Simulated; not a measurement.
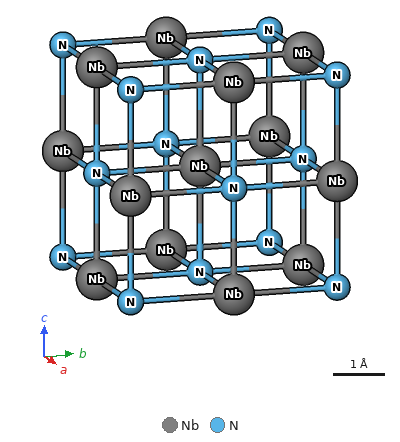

The input geometry (ball-and-stick view of the cell 4 times as large as that of the calculation, set on its symmetry axes, seen slightly off an axis).

## Geometry relaxation of NbN (part 1 of 2)

NbN (2 atoms in the cell), computed with DFT LDA, scalar-relativistic, plane waves, PAW, no spin polarisation.

The structure derives from an entry of the Crystallography Open Database. It belongs to a series of runs on one base structure; here: relaxed at 11 GPa.

### The input
```yaml
crystal:
  lattice:
    - [0.0, 2.1684766874, 2.1684766874]
    - [2.1684766874, 0.0, 2.1684766874]
    - [2.1684766874, 2.1684766874, 0.0]
  atoms:
    - { symbol: Nb, position: [0.5, 0.5, 0.5] }
    - { symbol: "N", position: [0.0, 0.0, 0.0] }
basis:
  ecutwfc: 420
kpoints:
  mp_grid: { grid: [16, 16, 16] }
hamiltonian:
  xc: lda
scf:
  occupations: { method: fermi_dirac, width: 0.15 }
output:
  forces: true
  stress: true
  eigenvalues: true
relax:
  adjacent_minimum: "off"
  f_tol: 0.001
  max_steps: 60
  cell: { stress_tol: 0.02, p_target: 11.0 }
```

Launched with:
```bash
dft run input.yaml --threads 1 --pin off --max-ram 3072MiB --backend cpu --events-out ev --progress --plain --runs-dir out
```

### The program's output
```
Engine: dft, x86_64-unknown-linux-gnu
Pseudopotentials: kind: paw
Pseudopotential: Nb, paw, valence charge 13, recommended cutoff 420 eV (normal), Nb.paw
Pseudopotential: N, paw, valence charge 5, recommended cutoff 420 eV (normal), N.paw
Functional definition: SPW92
  exchange = slater_x
  correlation = pw_c
Crystal: 2 atoms, lattice volume = 20.394 Å³
Basis set: ecut = 420 eV, 411 PW (Γ)
Bands: 13, of which v1, the nominal top of the filled ones, is band 9 counted from 1 (8 counted from 0)
Symmetry: 48 space group operations
Space group: Fm-3m (ITA 225), of the structure as read, at distance tolerance 2.7e-5 Å
k-points: 145 of 4096
Non-local potential: Nb, projectors of the file, l = 0: 3, l = 1: 2, l = 2: 2, l = 3: 1
Non-local potential: N, projectors of the file, l = 0: 2, l = 1: 2, l = 2: 1
PAW form: soft (Blöchl's): semilocal exchange-correlation on the pseudo side does not see the compensation charge
PAW frozen core: Nb, regenerated for the run's functional, and the local potential with it (the file was generated under x = pbe(κ = 0.804, μ = 0.2195149727645171), c = pbe(β = 0.06672455060314922))
PAW frozen core: N, regenerated for the run's functional, and the local potential with it (the file was generated under x = pbe(κ = 0.804, μ = 0.2195149727645171), c = pbe(β = 0.06672455060314922))
PAW one-centre angular grid: Nb, 590 points (default); XC on 64 Gauss nodes
PAW one-centre angular grid: N, 110 points (default); XC on 64 Gauss nodes
Initial density: superposition of atomic densities (neutral atoms: chi_scale 0, normalization atom), corrected by the library's trained network
Initial wavefunctions: pseudopotential atomic-orbital guess
Functional: x = slater, c = lda
SCF iter   1: F=—  HF=-4818.946358 eV  |F-HF|=—  |Δ(HF+E_count)|=         —  Δρ=9.11e-3  dr2=1.27e-2  ethr=1.77e-3  ⟨swp⟩=5.0  Hψ=21853  notcnv=0  defer=5
automatic band count: the SCF goes on with 17 bands, as 13 were too few: the levels above may hold too much charge
preconditioner: auto → none  [metal: Δε(μ)=0.010 eV  Ē_g=15.385 eV  σ=0.150 eV  W_gap=0.02  n_scr=8 (ndim 8)  ℏωp=26.0 eV  f_vac=0.000  D(μ)=0.93/eV (n_scr^D=8)  sad-step TF]
SCF iter   2: F=—  HF=-4818.944921 eV  |F-HF|=—  |Δ(HF+E_count)|=   1.44e-3  Δρ=6.07e-3  dr2=6.79e-3  ethr=7.08e-5  ⟨swp⟩=1.0  Hψ=3625  notcnv=0  defer=5
SCF iter   3: F=—  HF=-4818.943428 eV  |F-HF|=—  |Δ(HF+E_count)|=   1.49e-3  Δρ=9.33e-4  dr2=6.02e-5  ethr=3.77e-5  ⟨swp⟩=1.2  Hψ=2397  notcnv=0  defer=5
SCF iter   4: F=—  HF=-4818.943406 eV  |F-HF|=—  |Δ(HF+E_count)|=   2.14e-5  Δρ=2.36e-4  dr2=1.11e-5  ethr=3.34e-7  ⟨swp⟩=2.0  Hψ=3652  notcnv=0  defer=5
SCF iter   5: F=—  HF=-4818.943402 eV  |F-HF|=—  |Δ(HF+E_count)|=   4.16e-6  Δρ=3.98e-5  dr2=2.02e-7  ethr=6.19e-8  ⟨swp⟩=2.2  Hψ=3452  notcnv=0  defer=5
SCF iter   6: F=-4818.943402 eV  HF=-4818.943402 eV  |F-HF|=2.03e-10  |Δ(HF+E_count)|=   4.27e-8  Δρ=3.06e-6  dr2=2.97e-10  ethr=5.56e-10  ⟨swp⟩=6.7  Hψ=10546  notcnv=0
SCF 1 converged in 6 iterations: F = -4818.943402 eV  dr2 = 2.97e-10
  greatest PAW one-centre occupation: 0.997 electrons in one spin orbital (limit 2), on the Nb atom at site 0 (counted from 0), in its partial waves of l = 0
relax step   1: F+E_penalty+E_count = -4818.94340218 eV  Δ(F+E_penalty+E_count) = +0.000e0 eV  max|allowed force component| = 2.288e-29 eV/Å  Δτ_max = 0.0000 Å  P = +4.999 GPa  Ω = 20.394 Å³  (6 SCF iters, dr2 threshold 1.00e-7 eV, accepted)
Crystal: 2 atoms, lattice volume = 19.962 Å³
Basis set: ecut = 420 eV, 387 PW (Γ)
Bands: 17, of which v1, the nominal top of the filled ones, is band 9 counted from 1 (8 counted from 0)
Initial density: handed on by an earlier stage of this run
Initial wavefunctions: those handed on with the density
iter 1 solved again at ethr=3.23e-5 eV; its pass at ethr=3.10e-3 eV (dr2=5.81e-3 eV) is discarded
SCF iter   1: F=—  HF=-4818.921749 eV  |F-HF|=—  |Δ(HF+E_count)|=         —  Δρ=5.30e-3  dr2=5.64e-3  ethr=3.23e-5  ⟨swp⟩=1.0  Hψ=13114  notcnv=0
preconditioner: auto → none  [metal: Δε(μ)=0.014 eV  Ē_g=24.991 eV  σ=0.150 eV  W_gap=0.02  n_scr=8 (ndim 8)  ℏωp=33.2 eV  f_vac=0.000  D(μ)=0.90/eV (n_scr^D=8)]
SCF iter   2: F=—  HF=-4818.920619 eV  |F-HF|=—  |Δ(HF+E_count)|=   1.13e-3  Δρ=2.13e-3  dr2=1.05e-3  ethr=3.13e-5  ⟨swp⟩=1.0  Hψ=2465  notcnv=0
SCF iter   3: F=—  HF=-4818.920376 eV  |F-HF|=—  |Δ(HF+E_count)|=   2.42e-4  Δρ=2.68e-4  dr2=9.82e-6  ethr=5.85e-6  ⟨swp⟩=1.1  Hψ=2537  notcnv=0
SCF iter   4: F=—  HF=-4818.920375 eV  |F-HF|=—  |Δ(HF+E_count)|=   1.37e-6  Δρ=4.20e-5  dr2=2.14e-7  ethr=5.45e-8  ⟨swp⟩=2.2  Hψ=3007  notcnv=0
iter 5 did not close the SCF: its close was put off for the readings that it lacked (scf_convergence_deferred on its scf_iter line)
SCF iter   5: F=-4818.920375 eV  HF=-4818.920375 eV  |F-HF|=4.55e-10  |Δ(HF+E_count)|=   3.03e-8  Δρ=3.93e-6  dr2=6.00e-10  ethr=1.19e-9  ⟨swp⟩=2.5  Hψ=3941  notcnv=0
SCF iter   6: F=-4818.920375 eV  HF=-4818.920375 eV  |F-HF|=9.09e-13  |Δ(HF+E_count)|=  5.24e-10  Δρ=2.32e-7  dr2=4.78e-12  ethr=3.33e-12  ⟨swp⟩=1.0  Hψ=5704  notcnv=0
SCF 2 converged in 6 iterations: F = -4818.920375 eV  dr2 = 4.78e-12
relax step   2: F+E_penalty+E_count = -4818.92037490 eV  Δ(F+E_penalty+E_count) = +2.303e-2 eV  max|allowed force component| = 1.104e-29 eV/Å  Δτ_max = 0.0000 Å  P = +13.397 GPa  Ω = 19.962 Å³  energy of the carried Pulay correction = +1.524e-3 eV  (6 SCF iters, dr2 threshold 2.00e-7 eV, accepted)
Crystal: 2 atoms, lattice volume = 20.084 Å³
iter 1 solved again at ethr=2.73e-6 eV; its pass at ethr=3.10e-3 eV (dr2=4.92e-4 eV) is discarded
SCF iter   1: F=—  HF=-4818.929262 eV  |F-HF|=—  |Δ(HF+E_count)|=         —  Δρ=1.53e-3  dr2=4.74e-4  ethr=2.73e-6  ⟨swp⟩=1.0  Hψ=11927  notcnv=0
preconditioner: auto → none  [metal: Δε(μ)=0.015 eV  Ē_g=24.916 eV  σ=0.150 eV  W_gap=0.02  n_scr=8 (ndim 8)  ℏωp=33.1 eV  f_vac=0.000  D(μ)=0.91/eV (n_scr^D=8)]
SCF iter   2: F=—  HF=-4818.929168 eV  |F-HF|=—  |Δ(HF+E_count)|=   9.43e-5  Δρ=6.19e-4  dr2=8.96e-5  ethr=2.64e-6  ⟨swp⟩=1.0  Hψ=2465  notcnv=0
SCF iter   3: F=—  HF=-4818.929146 eV  |F-HF|=—  |Δ(HF+E_count)|=   2.17e-5  Δρ=7.79e-5  dr2=8.51e-7  ethr=4.98e-7  ⟨swp⟩=1.1  Hψ=2537  notcnv=0
iter 4 did not close the SCF: its close was put off for the readings that it lacked (scf_convergence_deferred on its scf_iter line)
SCF iter   4: F=-4818.929146 eV  HF=-4818.929146 eV  |F-HF|=9.49e-9  |Δ(HF+E_count)|=   1.33e-7  Δρ=1.22e-5  dr2=1.86e-8  ethr=4.73e-9  ⟨swp⟩=2.2  Hψ=2996  notcnv=0
iter 5 did not close the SCF: its close was put off for the readings that it lacked (scf_convergence_deferred on its scf_iter line)
SCF iter   5: F=-4818.929146 eV  HF=-4818.929146 eV  |F-HF|=3.64e-11  |Δ(HF+E_count)|=   2.56e-9  Δρ=1.12e-6  dr2=5.04e-11  ethr=1.04e-10  ⟨swp⟩=2.5  Hψ=3906  notcnv=0
SCF iter   6: F=-4818.929146 eV  HF=-4818.929146 eV  |F-HF|=1.82e-12  |Δ(HF+E_count)|=  4.55e-11  Δρ=7.27e-8  dr2=5.66e-13  ethr=1.00e-12  ⟨swp⟩=1.0  Hψ=5605  notcnv=0
SCF 3 converged in 6 iterations: F = -4818.929146 eV  dr2 = 5.66e-13
relax step   3: F+E_penalty+E_count = -4818.92914575 eV  Δ(F+E_penalty+E_count) = -8.771e-3 eV  max|allowed force component| = 1.341e-29 eV/Å  Δτ_max = 0.0000 Å  P = +10.943 GPa  Ω = 20.084 Å³  energy of the carried Pulay correction = +1.092e-3 eV  (6 SCF iters, dr2 threshold 2.00e-7 eV, accepted)
Crystal: 2 atoms, lattice volume = 20.081 Å³
iter 1 solved again at ethr=1.48e-9 eV; its pass at ethr=3.10e-3 eV (dr2=2.67e-7 eV) is discarded
SCF iter   1: F=—  HF=-4818.928961 eV  |F-HF|=—  |Δ(HF+E_count)|=         —  Δρ=3.57e-5  dr2=2.58e-7  ethr=1.48e-9  ⟨swp⟩=1.0  Hψ=11819  notcnv=0
preconditioner: auto → none  [metal: Δε(μ)=0.016 eV  Ē_g=24.920 eV  σ=0.150 eV  W_gap=0.03  n_scr=8 (ndim 8)  ℏωp=33.1 eV  f_vac=0.000  D(μ)=0.91/eV (n_scr^D=8)]
SCF iter   2: F=—  HF=-4818.928961 eV  |F-HF|=—  |Δ(HF+E_count)|=   5.13e-8  Δρ=1.44e-5  dr2=4.86e-8  ethr=1.43e-9  ⟨swp⟩=1.0  Hψ=2465  notcnv=0
iter 3 did not close the SCF: its close was put off for the readings that it lacked (scf_convergence_deferred on its scf_iter line)
SCF iter   3: F=-4818.928961 eV  HF=-4818.928961 eV  |F-HF|=2.68e-10  |Δ(HF+E_count)|=   1.11e-8  Δρ=1.82e-6  dr2=4.59e-10  ethr=2.70e-10  ⟨swp⟩=1.1  Hψ=2537  notcnv=0
iter 4 did not close the SCF: its close was put off for the readings that it lacked (scf_convergence_deferred on its scf_iter line)
SCF iter   4: F=-4818.928961 eV  HF=-4818.928961 eV  |F-HF|=2.73e-12  |Δ(HF+E_count)|=  7.37e-11  Δρ=2.85e-7  dr2=1.01e-11  ethr=2.55e-12  ⟨swp⟩=2.2  Hψ=2989  notcnv=0
iter 5 did not close the SCF: its close was put off for the readings that it lacked (scf_convergence_deferred on its scf_iter line)
SCF iter   5: F=-4818.928961 eV  HF=-4818.928961 eV  |F-HF|=9.09e-13  |Δ(HF+E_count)|=    0.00e0  Δρ=2.57e-8  dr2=2.86e-14  ethr=1.00e-12  ⟨swp⟩=1.0  Hψ=2465  notcnv=0
iter 6 did not close the SCF: its close was put off for the readings that it lacked (scf_convergence_deferred on its scf_iter line)
SCF iter   6: F=-4818.928961 eV  HF=-4818.928961 eV  |F-HF|=9.09e-13  |Δ(HF+E_count)|=  9.09e-13  Δρ=6.31e-9  dr2=5.64e-15  ethr=1.00e-12  ⟨swp⟩=1.0  Hψ=2465  notcnv=0
SCF iter   7: F=-4818.928961 eV  HF=-4818.928961 eV  |F-HF|=9.09e-13  |Δ(HF+E_count)|=  9.09e-13  Δρ=5.54e-10  dr2=2.36e-17  ethr=1.00e-12  ⟨swp⟩=1.0  Hψ=5510  notcnv=0
SCF 4 converged in 7 iterations: F = -4818.928961 eV  dr2 = 2.36e-17
relax step   4: F+E_penalty+E_count = -4818.92896062 eV  Δ(F+E_penalty+E_count) = +1.851e-4 eV  max|allowed force component| = 1.640e-29 eV/Å  Δτ_max = 0.0000 Å  P = +10.999 GPa  Ω = 20.081 Å³  energy of the carried Pulay correction = +1.102e-3 eV  (7 SCF iters, dr2 threshold 8.24e-9 eV, accepted)
Initial wavefunctions: pseudopotential atomic-orbital guess (no wavefunctions were taken with the density)
iter 1 solved again at ethr=5.18e-8 eV; its pass at ethr=3.10e-3 eV (dr2=9.33e-6 eV) is discarded
SCF iter   1: F=—  HF=-4818.928016 eV  |F-HF|=—  |Δ(HF+E_count)|=         —  Δρ=9.10e-5  dr2=2.90e-7  ethr=5.18e-8  ⟨swp⟩=3.0  Hψ=18033  notcnv=0
SCF iter   2: F=—  HF=-4818.928016 eV  |F-HF|=—  |Δ(HF+E_count)|=   2.41e-7  Δρ=4.19e-5  dr2=4.53e-8  ethr=1.61e-9  ⟨swp⟩=2.1  Hψ=3177  notcnv=0
SCF iter   3: F=—  HF=-4818.928016 eV  |F-HF|=—  |Δ(HF+E_count)|=   1.89e-8  Δρ=4.31e-6  dr2=6.48e-10  ethr=2.51e-10  ⟨swp⟩=2.1  Hψ=3052  notcnv=0
SCF iter   4: F=—  HF=-4818.928016 eV  |F-HF|=—  |Δ(HF+E_count)|=  3.86e-10  Δρ=4.01e-7  dr2=1.58e-11  ethr=3.60e-12  ⟨swp⟩=2.4  Hψ=3718  notcnv=0
iter 5 did not close the SCF: its close was put off for the readings that it lacked (scf_convergence_deferred on its scf_iter line)
SCF iter   5: F=-4818.928016 eV  HF=-4818.928016 eV  |F-HF|=0.00e0  |Δ(HF+E_count)|=  3.64e-12  Δρ=4.89e-8  dr2=1.39e-13  ethr=1.00e-12  ⟨swp⟩=1.0  Hψ=2465  notcnv=0
iter 6 did not close the SCF: its close was put off for the readings that it lacked (scf_convergence_deferred on its scf_iter line)
SCF iter   6: F=-4818.928016 eV  HF=-4818.928016 eV  |F-HF|=9.09e-13  |Δ(HF+E_count)|=  9.09e-13  Δρ=5.69e-9  dr2=4.01e-15  ethr=1.00e-12  ⟨swp⟩=1.0  Hψ=2465  notcnv=0
iter 7 did not close the SCF: its close was put off for the readings that it lacked (scf_convergence_deferred on its scf_iter line)
SCF iter   7: F=-4818.928016 eV  HF=-4818.928016 eV  |F-HF|=9.09e-13  |Δ(HF+E_count)|=    0.00e0  Δρ=1.39e-9  dr2=2.22e-16  ethr=1.00e-12  ⟨swp⟩=1.0  Hψ=2465  notcnv=0
iter 8 did not close the SCF: its close was put off for the readings that it lacked (scf_convergence_deferred on its scf_iter line)
SCF iter   8: F=-4818.928016 eV  HF=-4818.928016 eV  |F-HF|=0.00e0  |Δ(HF+E_count)|=  9.09e-13  Δρ=2.19e-10  dr2=6.20e-18  ethr=1.00e-12  ⟨swp⟩=1.0  Hψ=2465  notcnv=0
SCF iter   9: F=-4818.928016 eV  HF=-4818.928016 eV  |F-HF|=0.00e0  |Δ(HF+E_count)|=  9.09e-13  Δρ=2.85e-11  dr2=8.08e-20  ethr=1.00e-12  ⟨swp⟩=1.0  Hψ=5514  notcnv=0
SCF 5 converged in 9 iterations: F = -4818.928016 eV  dr2 = 8.08e-20
relax step   5: F+E_penalty+E_count = -4818.92801554 eV  Δ(F+E_penalty+E_count) = +9.451e-4 eV  max|allowed force component| = 1.106e-29 eV/Å  Δτ_max = 0.0000 Å  P = +10.921 GPa  Ω = 20.081 Å³  stress off target by 7.91e-2 GPa  SCF on the basis re-selected at this cell (its energy is not comparable with the rows above)  (9 SCF iters)
basis re-selected at this cell: Δ(F+E_penalty+E_count) = +9.451e-4 eV, ΔP = -0.079 GPa vs the last step (what re-selecting the basis moved, of the pressure what is left beyond the Pulay correction that the steps carried, after the strain that the cell walked since its last selection, with what the two solves' SCF thresholds leave and, on support functions, any second-order correction that the steps lacked; it is no measure of the basis error at this ecutwfc). This SCF's stress stands 7.91e-2 GPa from its target on what of the cell is left free (relax.cell.stress_tol is 2.00e-2 GPa) and its largest allowed force component is 1.11e-29 eV/Å (relax.f_tol is 1.00e-3 eV/Å): not within both, so this SCF does not close the relaxation
Crystal: 2 atoms, lattice volume = 20.077 Å³
iter 1 solved again at ethr=2.88e-9 eV; its pass at ethr=3.10e-3 eV (dr2=5.18e-7 eV) is discarded
```

Timing: the LDA cell relaxation behind this (2 atoms in its input) took 10 s of wall time on one thread of Intel Xeon 6975P-C (Granite Rapids), with a peak memory of 0.41 GiB. The host was shared with other jobs. The program was a development build.
